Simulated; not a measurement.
The input:

```yaml
crystal:
  lattice:
    - [5.118, 0.0, 0.0]
    - [0.0, 5.1857, 0.0]
    - [-0.8586630598, 0.0, 5.2138671406]
  atoms:
    - { symbol: Hf, position: [0.2755, 0.4603, 0.708] }
    - { symbol: Hf, position: [0.7245, 0.9603, 0.792] }
    - { symbol: Hf, position: [0.7245, 0.5397, 0.292] }
    - { symbol: Hf, position: [0.2755, 0.0397, 0.208] }
    - { symbol: O, position: [0.0742, 0.1684, 0.8467] }
    - { symbol: O, position: [0.9258, 0.6684, 0.6533] }
    - { symbol: O, position: [0.9258, 0.8316, 0.1533] }
    - { symbol: O, position: [0.0742, 0.3316, 0.3467] }
    - { symbol: O, position: [0.4487, 0.7419, 0.9801] }
    - { symbol: O, position: [0.5513, 0.2419, 0.5199] }
    - { symbol: O, position: [0.5513, 0.2581, 0.0199] }
    - { symbol: O, position: [0.4487, 0.7581, 0.4801] }
hamiltonian:
  xc: revpbe
  pseudopotentials: { kind: paw }
kpoints:
  mp_grid: { grid: [4, 4, 4] }
  band_path:
    path:
      - [[0.0, 0.0, 0.0], [0.0, 0.0, 0.5], [-0.4327310173, 0.0, 0.5726006525], [-0.5, 0.0, 0.5], [-0.5, 0.5, 0.5], [-0.5672689827, 0.5, 0.4273993475], [-0.5, 0.5, 0.0], [-0.5, 0.0, 0.0], [-0.5672689827, 0.0, 0.4273993475]]
      - [[-0.4327310173, 0.5, 0.5726006525], [0.0, 0.5, 0.5], [0.0, 0.5, 0.0]]
      - [[0.0, 0.0, 0.5], [0.0, 0.5, 0.5]]
    npoints: 10
scf:
  occupations: { method: fermi_dirac, width: 0.05 }
  n_extra_bands: 30
output:
  forces: true
  stress: true
  eigenvalues: true
  fatbands: false
```

System: monoclinic HfO₂, space group P2_1/c (No. 14), 12 atoms in the cell.

revPBE, built-in PAW, no spin polarisation, no spin-orbit coupling, 4×4×4 k mesh, 420 eV cutoff.

What does the calculation give for the electronic structure? The path is Γ–Y–H–C–E–M1–A–X–H1|M–D–Z|Y–D.

The material is gapped. The gap along this path is 4.22 eV and indirect, from the valence-band top at Γ to the conduction-band bottom at X; the smallest direct gap is 4.29 eV, between X and H1. At X the top valence band lies only 0.09 eV lower. The top valence level at Γ is a single band, not degenerate (spin aside). The next level lies only 0.14 eV lower. The top valence band spans 0.7 eV and the lowest conduction band 1.0 eV. The direct gaps are 4.79 eV at H, 4.67 eV at Γ and 5.03 eV at C.

Spin-orbit coupling is left out, which matters for Hf. The PAW data sets were made with another functional. LDA, GGA and most meta-GGA functionals understate gaps. The cell is at 9 GPa in this functional. In reduced coordinates of the cell that was run, Y is (0, 0, 0.5), H is (−0.433, 0, 0.573), C is (−0.5, 0, 0.5), E is (−0.5, 0.5, 0.5), M1 is (−0.567, 0.5, 0.427), A is (−0.5, 0.5, 0), X is (−0.5, 0, 0), H1 is (−0.567, 0, 0.427), M is (−0.433, 0.5, 0.573), D is (0, 0.5, 0.5) and Z is (0, 0.5, 0).

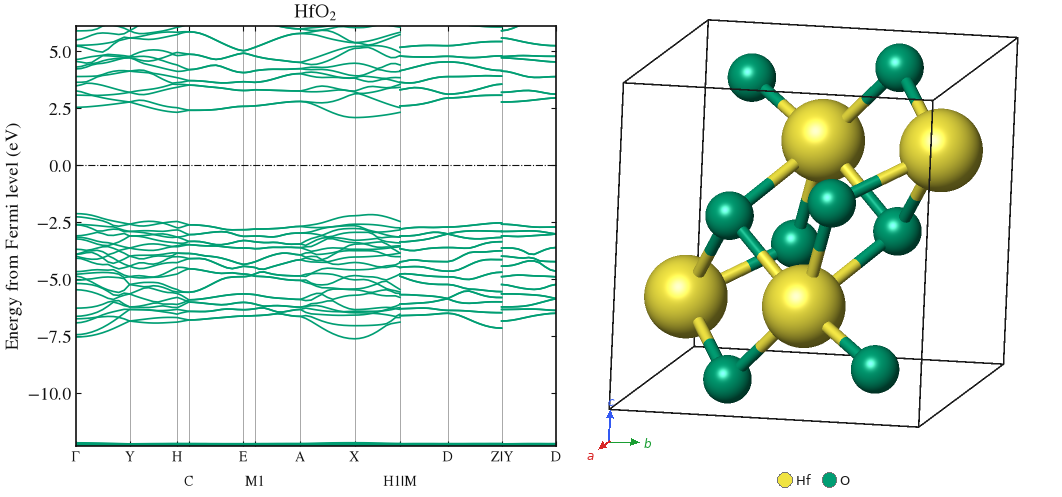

Band structure, beside the structure. Energies are counted from the Fermi level.

Time and hardware: a run of the revPBE band structure behind this (12 atoms in its input) needed 29 s of wall time on 4 threads of Arm Neoverse V1, with a peak memory of 1.1 GiB. Command: `dft run input.yaml --threads 4 --pin off --max-ram 11264MiB --backend cpu --events-out ev --progress --plain --runs-dir out`. The host was shared, so the time is rough. The program was a development build.
